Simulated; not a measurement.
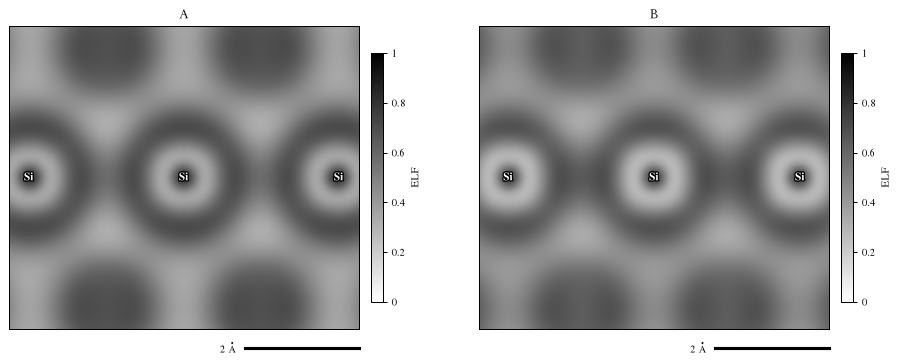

Si. The electron localisation function of two cells that differ in size and shape, on the (010) plane of each (indices in the axes of the calculation cell), at one length scale and on one colour scale: A has 14.8 Å³ an atom and B 13.3.

Space group P6₃/mmc; a cell that goes back to a database of computed crystals (as listed there, or changed since), not necessarily the ambient phase.

All numbers below come from DFT r2SCAN, scalar-relativistic, plane waves, PAW.

The larger cell:

```
Si
1.0
     2.71837    0.00000    0.00000
    -1.35919    2.35418    0.00000
     0.00000    0.00000    4.62145
Si
2
Cartesian
  0.0000 1.5695 1.1554
  1.3592 0.7847 3.4661
```

The smaller cell: a = 2.560 Å, b = 2.560 Å, c = 4.690 Å, α = 90.00°, β = 90.00°, γ = 120.00°.

### What changes from the larger cell to the smaller?

From the larger cell to the smaller, the shortest Si–Si contact goes from 2.72 to 2.56 Å, and the density at its midpoint from 0.29 to 0.37 e/Å³, the ELF there from 0.60 to 0.65; the pressure goes from −6 to 3.9 GPa.

Two timed runs behind this (r2SCAN single point; inputs of 2 atoms) took 2.8 s of wall time each, on 2 threads of AMD EPYC 9R45 (Zen 5). Launch command: `dft run input.yaml --threads 2 --pin off --max-ram 5120MiB --backend cpu --events-out ev --progress --plain --runs-dir out`. The hosts were shared with other jobs. The program was a development build.
